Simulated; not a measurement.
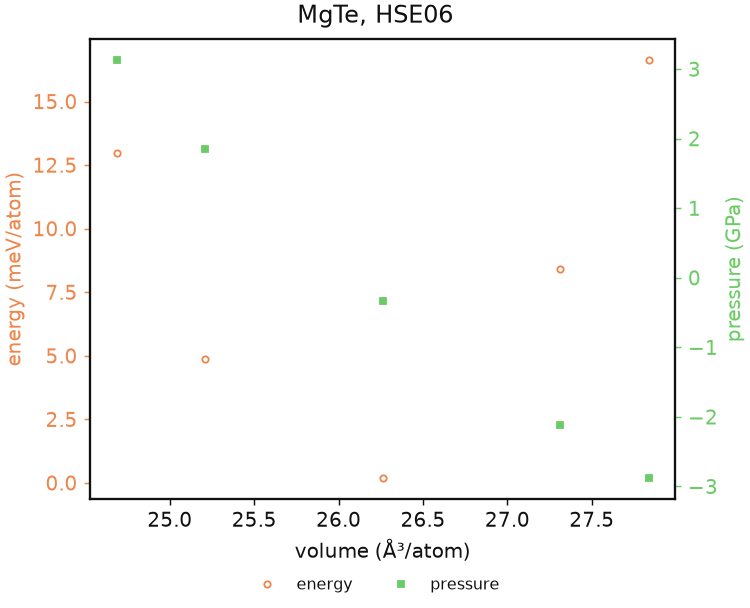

The figure shows the energy and pressure against volume for MgTe, space group Fm-3m (No. 225).

Cell as given: a = 4.204 Å, b = 4.204 Å, c = 4.204 Å, α = 60.00°, β = 60.00°, γ = 60.00°; 2 atoms.

Method: plane-wave DFT, no spin polarisation; energies at scaled volumes of the given cell, shape and fractions fixed, counted from the fit's minimum, third-order Birch-Murnaghan fit. Level: HSE06.

| setting | value |
| --- | --- |
| k mesh | 6×6×6 |
| occupations | Fermi–Dirac |
| smearing width | 0.05 eV |
| potentials | built-in PAW |
| wave cutoff | 420 eV |
| density cutoff | 1680 eV |

The points at volume 25.74 Å³/atom and 26.79 Å³/atom are left out of the plot. What values does the calculation give there?

```json
{"volume (Å³/atom)": "25.74", "energy (meV/atom)": "0.74", "pressure (GPa)": "0.70"}
{"volume (Å³/atom)": "26.79", "energy (meV/atom)": "2.86", "pressure (GPa)": "-1.27"}
```

The HSE06 equation of state behind this (2 atoms in its input) took 1.9 min of wall time on 2 threads of AMD EPYC 7R13 (Zen 3). The host was shared, and the program was a development build.
